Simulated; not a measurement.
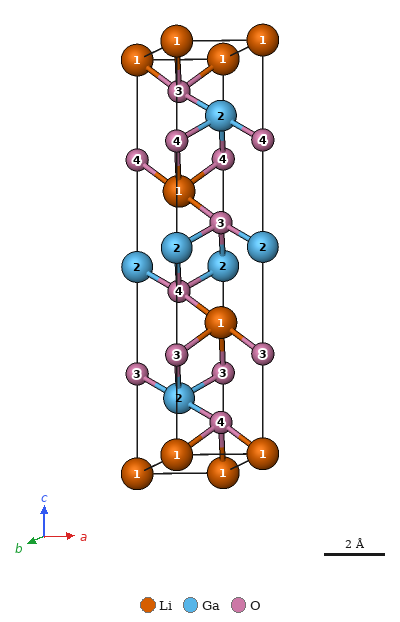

The structure (ball-and-stick view of the cell 3 times as large as that of the calculation, set on its symmetry axes, seen at an oblique angle; atoms are numbered from 1 in the order of the input).

Run report: LiGaO₂, single-point calculation

- system: LiGaO₂ (4 atoms in the cell)
- method: DFT, r2SCAN, plane waves, PAW, no spin polarisation

The structure derives from an entry of the Crystallography Open Database. Figures and captions count atoms from 1; the log counts them from 0 in places.

**Input file**
```yaml
crystal:
  lattice:
    - [1.4539037237, 0.8394117062, 4.8029259638]
    - [-1.4539037237, 0.8394117062, 4.8029259638]
    - [0.0, -1.6788234125, 4.8029259638]
  atoms:
    - { symbol: Li, position: [0.0, 0.0, 0.0] }
    - { symbol: Ga, position: [0.5, 0.5, 0.5] }
    - { symbol: O, position: [0.2414715278, 0.2414715278, 0.2414715278] }
    - { symbol: O, position: [0.7585284722, 0.7585284722, 0.7585284722] }
kpoints:
  mp_grid: { grid: [9, 9, 9] }
hamiltonian:
  xc: r2scan
scf:
  occupations: { method: gaussian, width: 0.02 }
  convergence: { dr2_threshold: 0.0001 }
output:
  forces: true
  eigenvalues: true
  stress: true
accuracy: high
```

Run on 1 thread of Arm Neoverse V2, 24 GiB of memory available, shared host.

Command:
```bash
dft run input.yaml --threads 1 --pin off --max-ram 2560MiB --backend cpu --events-out ev --progress --plain --runs-dir out
```

**What the program printed**
```
Warning: scf.convergence.dr2_threshold = 1e-4 eV is looser than this run's default, which is 1e-7 eV or tighter. The error in the forces grows as the threshold's square root, so leave the key out unless less accurate forces are enough
Warning: output.stress: scf.convergence.dr2_threshold = 1e-4 eV is looser than the 4e-10 eV advised for a printed stress (1e-10 eV for each atom of the cell: 4). What an SCF threshold leaves in a stress goes as its square root, and in the free energy as the threshold itself, and one threshold admits the most on a small cell: of the crystals measured, under no hybrid functional and no lock of the moments, on runs that ended without the residual-converged pass, on stresses that held no estimate of that error, the worst erred by over 100 MPa in a component at 1e-7 eV an atom and by under 5 at 1e-10. Set scf.convergence.dr2_threshold to 4e-10 eV or tighter. The threshold is an SCF's pass mark: one that does not reach it within its budget of iterations ends unconverged, or closes short of it on a stop that the run arms, and scf.convergence.dr2_threshold's page says what that costs each kind of run
basis.fft_grid_basis auto: the FFT boxes are laid along the combinations [[1, 0, -1], [0, 1, -1], [0, 0, 1]] of the cell's own vectors, 2.908, 2.908 and 5.088 Å long. The dense box has 25×25×45 points. Along the cell's own vectors, as sized, it would have 45×45×45, 3.24 times as many. Of the 12 symmetry operations that the crystal satisfies within crystal.symmetry.tolerance (time reversal apart; of a slab, those that keep its plane) the dense box along the cell's own vectors carries 12, and the one as laid loses 8 of those. basis.fft_grid_basis: typed keeps the cell's own vectors: state it where this run's energies or levels are differenced outside the engine with another run's, or held beside a run that keeps those vectors.
Engine: dft, aarch64-unknown-linux-gnu
Pseudopotentials: kind: paw
Pseudopotential: Li, paw, valence charge 3, recommended cutoff 500 eV (meta_gga), Li.paw
Pseudopotential: Ga, paw, valence charge 13, recommended cutoff 500 eV (meta_gga), Ga.paw
Pseudopotential: O, paw, valence charge 6, recommended cutoff 500 eV (meta_gga), O.paw
Functional definition: r2SCAN
  parameter k0 = 0.174
  parameter k1 = 0.065
  parameter a1 = 4.9479
  exchange = r2scan_x(k0 = k0, k1 = k1, a1 = a1)
  correlation = r2scan_c
Crystal: 4 atoms, lattice volume = 35.170 Å³
Basis set: ecut = 500 eV, 893 PW (Γ), FFT grids on a1−a3, a2−a3, a3, exchange–correlation on 125×125×225 points (125 copies of the dense FFT grid, shifted against one another)
Bands: 18, of which v1, the nominal top of the filled ones, is band 14 counted from 1 (13 counted from 0)
Symmetry: 12 space group operations
Space group: R-3m (ITA 166), of the structure as read, at distance tolerance 3.3e-5 Å
k-points: 85 of 729
Non-local potential: Li, projectors of the file, l = 0: 3, l = 1: 2, l = 2: 1
Non-local potential: Ga, projectors of the file, l = 0: 2, l = 1: 2, l = 2: 3, l = 3: 1
Non-local potential: O, projectors of the file, l = 0: 2, l = 1: 2, l = 2: 1
PAW form: soft (Blöchl's): semilocal exchange-correlation on the pseudo side does not see the compensation charge
PAW frozen core: Ga, regenerated for the run's functional (the file was generated under x = pbe(κ = 0.804, μ = 0.2195149727645171), c = pbe(β = 0.06672455060314922))
PAW frozen core: O, regenerated for the run's functional (the file was generated under x = pbe(κ = 0.804, μ = 0.2195149727645171), c = pbe(β = 0.06672455060314922))
PAW one-centre angular grid: Li, 302 points (default); XC on 327 of its mesh's 2665 points in the sphere
PAW one-centre angular grid: Ga, 590 points (default); XC on 160 Gauss nodes
PAW one-centre angular grid: O, 302 points (default); XC on 160 Gauss nodes
Initial density: superposition of atomic densities (neutral atoms: chi_scale 0, normalization atom), corrected by the library's trained network
Initial wavefunctions: pseudopotential atomic-orbital guess
Functional: x = r2scan, c = r2scan; τ floored in thin density (d = 2e-4 eV/Å³)
SCF iter   1: F=—  HF=-5135.985309 eV  |F-HF|=—  |Δ(HF+E_count)|=         —  Δρ=1.18e-2  dr2=2.25e-2  dr2_τ=1.27e-1  ethr=1.77e-3  ⟨swp⟩=6.0  Hψ=7171  notcnv=0
preconditioner: auto → none  [insulator: Δε(μ)=4.869 eV  Ē_g=19.684 eV  σ=0.020 eV  W_gap=1.00  n_scr=10 (ndim 8)  ℏωp=31.9 eV  f_vac=0.000  D(μ)=0.00/eV (n_scr^D=0)  ε∞_Penn≈3.6]
SCF iter   2: F=—  HF=-5136.084638 eV  |F-HF|=—  |Δ(HF+E_count)|=   9.93e-2  Δρ=5.14e-3  dr2=4.17e-3  dr2_τ=3.39e-4  ethr=8.02e-5  ⟨swp⟩=3.0  Hψ=3923  notcnv=0
SCF iter   3: F=—  HF=-5136.085141 eV  |F-HF|=—  |Δ(HF+E_count)|=   5.03e-4  Δρ=2.65e-3  dr2=8.48e-4  dr2_τ=7.74e-5  ethr=1.49e-5  ⟨swp⟩=2.0  Hψ=2802  notcnv=0
SCF iter   4: F=—  HF=-5136.085122 eV  |F-HF|=—  |Δ(HF+E_count)|=   1.87e-5  Δρ=8.39e-4  dr2=2.38e-4  dr2_τ=3.86e-5  ethr=3.03e-6  ⟨swp⟩=2.0  Hψ=2800  notcnv=0
iter 5 did not close the SCF: its close was put off for the readings that it lacked (scf_convergence_deferred on its scf_iter line)
SCF iter   5: F=-5136.085049 eV  HF=-5136.085053 eV  |F-HF|=4.27e-6  |Δ(HF+E_count)|=   6.89e-5  Δρ=1.42e-4  dr2=6.24e-6  dr2_τ=5.28e-7  ethr=8.50e-7  ⟨swp⟩=2.8  Hψ=2618  notcnv=0
SCF iter   6: F=-5136.085052 eV  HF=-5136.085052 eV  |F-HF|=1.65e-7  |Δ(HF+E_count)|=   1.65e-6  Δρ=4.19e-5  dr2=2.99e-7  dr2_τ=4.82e-8  ethr=2.23e-8  ⟨swp⟩=2.3  Hψ=4781  notcnv=0
SCF 1 converged in 6 iterations: F = -5136.085052 eV  dr2 = 2.99e-7
  greatest PAW one-centre occupation: 0.999 electrons in one spin orbital (limit 2), on the Li atom at site 0 (counted from 0), in its partial waves of l = 0
SCF converged after 6 iterations
Free energy (F): -5136.085052 eV
Harris-Foulkes:  -5136.085052 eV  (|F-HF|=1.65e-7)
Internal energy: -5136.085052 eV  (E = F + TS)
E sigma→0 (E₀):  -5136.085052 eV
Fermi energy:    9.523078 eV
--- Per-component energies (eV) ---
  E_band       = -113.617721
  E_kinetic    = 494.416875
  E_local      = -2723.597407  (includes V_loc(G=0)·N_el)
  E_nonlocal   = 498.538010
  E_hartree    = 1210.190893
  E_xc         = -220.178558
  E_vxc        = -286.586116  (∫ρ·V_xc dr)
  E_paw        = -2357.035930  (= ΣΔE_a)
  E_vpaw       = -534.218590  (= ΣTr[D̂ρ^β])
  E_aug_tail   = 0.001831  (compensation charges beyond the density's cutoff)
  E_vtau       = 17.464477  (kinetic-family band-sum trace: ∫τ·v_τ [+ j·A + Jᵃ·Aᵃ] dr)
  E_ewald      = -2037.703814
  E_core_change = -0.716952  (= ΣΔE_core)
  E_smearing   = -0.000000  (= −TS)
  E_closure    = -0.000000  (closes the sum)
  Σ components = -5136.085052   (vs F -5136.085052, Δ=0.00e0)
--- Forces (eV/Å), atoms counted from 1 ---
  atom   1  Li     0.00000000     0.00000000    -0.00000000
  atom   2  Ga    -0.00000000    -0.00000000     0.00000000
  atom   3  O     -0.00000000    -0.00000000     0.00223141
  atom   4  O      0.00000000     0.00000000    -0.00223141
  max |Σ_I F_I| component: 3.78e-30 eV/Å
--- Stress (GPa, compression-positive) ---
       -0.006683       0.000000       0.000000
        0.000000      -0.006683      -0.000000
        0.000000      -0.000000      -0.005979
  P = ⅓ Tr σ = -0.0064 GPa (-0.064 kbar)
--- Band table (eV; the first three rows and the last of 85) ---
  k-point 0: bands = ["-36.8774", "-12.2294", "-10.3758", "-5.7295", "-5.7295", "-5.6477", "-5.4136", "-5.4136", "2.2737", "6.6862", "6.6862", "6.8625", "6.8950", "6.8950", "11.9737", "14.9715", "21.1428", "21.7581"]
  k-point 1: bands = ["-36.8745", "-12.0837", "-10.3802", "-5.6981", "-5.6689", "-5.6172", "-5.4181", "-5.4007", "2.3371", "5.8224", "6.3820", "6.4087", "6.8963", "6.9333", "12.6672", "15.6923", "20.5666", "21.3858"]
  k-point 2: bands = ["-36.8673", "-11.6861", "-10.3955", "-5.6336", "-5.6232", "-5.5237", "-5.4120", "-5.2634", "2.4458", "4.2784", "5.3513", "5.8966", "6.7801", "6.8642", "14.0051", "17.0342", "19.3795", "20.8714"]
  k-point 84: bands = ["-36.8745", "-11.9640", "-10.5698", "-5.6973", "-5.6747", "-5.5954", "-5.4179", "-5.4043", "3.1473", "5.2803", "5.9698", "6.2987", "6.6498", "7.0400", "13.6566", "15.9346", "20.5766", "21.1623"]
```

**Key numbers**

- outcome: converged
- space group (tolerance 0.01 Å): R-3m (166)
- electrons treated: 28
- free energy: −5136.0851 eV
- Fermi energy: 9.523 eV
- gap on the k-point mesh: 4.90 eV
- pressure: −0.01 GPa
- largest force (length of the vector): 0.002 eV/Å
- wall time: 7.4 s
- peak memory: 0.57 GiB

**Remarks**

Settings chosen away from the usual ones: accuracy set to high; scf.convergence.dr2_threshold set to 0.0001; basis.ecutwfc removed. These settings are looser than, or depart from, a standard set-up, so the numbers are not reference values for this system. Warnings of the run: the SCF threshold is loose for the printed forces; the SCF threshold is looser than advised for the printed stress.
